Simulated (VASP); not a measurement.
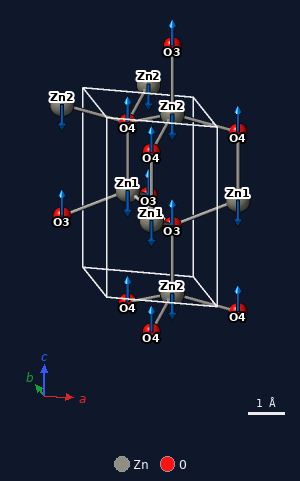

A relaxation of crystalline ZnO (set up in P6_3mc). The starting structure is drawn; blue arrows show the displacements (the part carried along by the change of the cell is left out), 3 times their true length.

A ball-and-stick model of the cell of the calculation, seen slightly off an axis.

The run lets cell and atoms move.

Method: Kohn-Sham DFT of a periodic cell, PBE, VASP PAW PBE potentials, recommended (VASP 6.6.1).

The input:
```
PREC     = Accurate       # precision mode
ENCUT    = 520            # plane-wave cutoff, eV
EDIFF    = 1E-7           # SCF threshold, eV
ISMEAR   = 0              # smearing method
SIGMA    = 0.02           # smearing width, eV
LREAL    = F              # projectors in reciprocal space
LASPH    = T              # aspherical terms in the spheres
NELM     = 60             # most SCF steps
ALGO     = Fast           # electronic algorithm
ISIF     = 3              # what is computed and relaxed
LWAVE    = F              # write WAVECAR
LCHARG   = F              # write CHGCAR
GGA      = PE             # functional
IBRION   = 2              # ionic algorithm
NSW      = 80             # ionic steps
EDIFFG   = -0.002         # ionic threshold
```

Command:
```bash
cat potpaw_PBE.64/Zn/POTCAR potpaw_PBE.64/O/POTCAR > POTCAR
mpirun -np 1 vasp_std > vasp.out
```

Describe the change and its energy.

After 34 geometry steps the energy has fallen by 65.1 meV per atom. The largest force component goes from 0.24 to 0.0014 eV/Å. Pressure: 4.31 GPa at the start and −0.02 GPa at the end. The largest moves relative to the cell, 0.27 Å, are those of Zn1, Zn2, O3 and O4. O4 goes along +c. Largest moves by element: O 0.27 Å, Zn 0.27 Å. Cell: a = b 3.249 → 3.440 Å (+5.9 %), c 5.206 → 4.438 Å (−14.8 %). Volume −4.5 %. Among the contacts that change: Zn1–O4 3.233 → 2.217 Å, Zn1–O4 (another image) 1.973 → 2.220 Å, Zn1–O3 1.979 → 1.986 Å. New near contacts form: Zn1–O4 (3.23 → 2.22 Å), Zn2–O3 (3.23 → 2.22 Å). Among the angles between lasting bonds that change: Zn1–O3–Zn2 108.6° → 90.0°, O3–Zn1–O4 108.6° → 90.0°, Zn1–O3–Zn1 110.4° → 120.0°. The space group (tolerance 0.01 Å) goes from P6_3mc (No. 186) to P6_3/mmc (No. 194).

Timing: the PBE cell relaxation behind this (4 atoms in its input) needed 1.8 min of wall time on one MPI rank of Intel Xeon Platinum 8488C (Sapphire Rapids). The host was shared with other jobs, which can slow a run.
